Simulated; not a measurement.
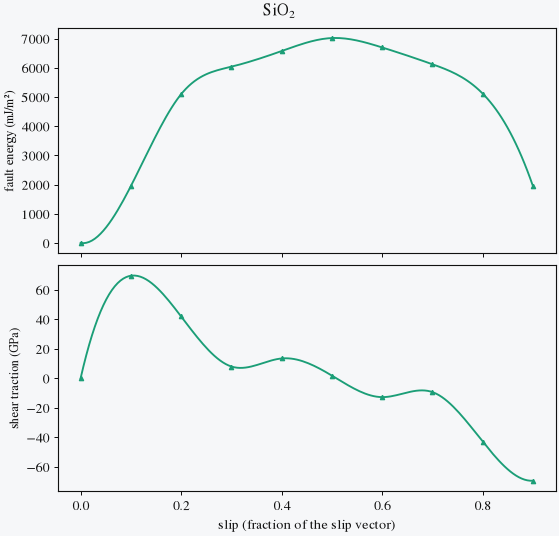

The figure shows the fault energy and shear traction against slip for SiO₂, space group P3_121 (No. 152).

The given structure:
```
CELL_PARAMETERS angstrom
-4.92497 0.00000 0.00000
-2.46248 -4.26515 0.00000
0.00000 0.00000 10.83494
ATOMIC_POSITIONS crystal
Si 0.53065 0.00000 0.80377
Si 0.53065 0.00000 0.30377
Si 0.46935 0.53065 0.97043
Si 0.46935 0.53065 0.47043
Si 0.00000 0.46935 0.13710
Si 0.00000 0.46935 0.63710
O 0.85501 0.73160 0.74457
O 0.85501 0.73160 0.24457
O 0.41339 0.85501 0.91123
O 0.41339 0.85501 0.41123
O 0.73160 0.41339 0.07790
O 0.73160 0.41339 0.57790
O 0.14499 0.58661 0.02963
O 0.14499 0.58661 0.52963
O 0.58661 0.26840 0.86297
O 0.58661 0.26840 0.36297
O 0.26840 0.14499 0.69630
O 0.26840 0.14499 0.19630
```

Computed with an electronic-structure code: rigid slide of a crystal across a plane by tilting cell vector c, one fault a cell, unrelaxed, by plane-wave density functional theory with PAW datasets, free energies less that of the undisturbed cell; scalar-relativistic. Level: r2SCAN, no spin polarisation.

| setting | value |
| --- | --- |
| wave cutoff | 500 eV |
| k mesh | 5×5×2 |
| occupations | Gaussian |
| smearing width | 0.05 eV |
| k shift | (0, 0, 0) (mesh steps) |
| start | relaxed |
| height of the cut | 0 (fraction of cell vector c) |
| slip vector | (1, -1) (multiples of cell vectors a and b) |

> How high is the barrier to slip, and is there a metastable fault?

The highest fault energy among the points, a lower bound to the barrier to rigid slip along this vector, is 7020 mJ/m² at slip 0.5; no local minimum, hence no metastable fault, shows among the points.

> What does the shear traction do across the range?

It goes from 0 GPa at slip 0.0 to −69 GPa at 0.9, not monotonically, with a high of 69 GPa at 0.1.

> What does the calculation give for the spacing at cut?

0.641 Å.

Keep in mind: odd k mesh can miss points on the zone edge.

Time and hardware: 10 of the runs behind this (r2SCAN single point; inputs of 18 atoms) took 17 to 65 s of wall time each (median 47 s), on 2 threads of Arm Neoverse V1. Launch command: `dft run input.yaml --threads 2 --pin off --max-ram 5120MiB --backend cpu --events-out ev --progress --plain --runs-dir out`. The hosts were shared, and the program was a development build.
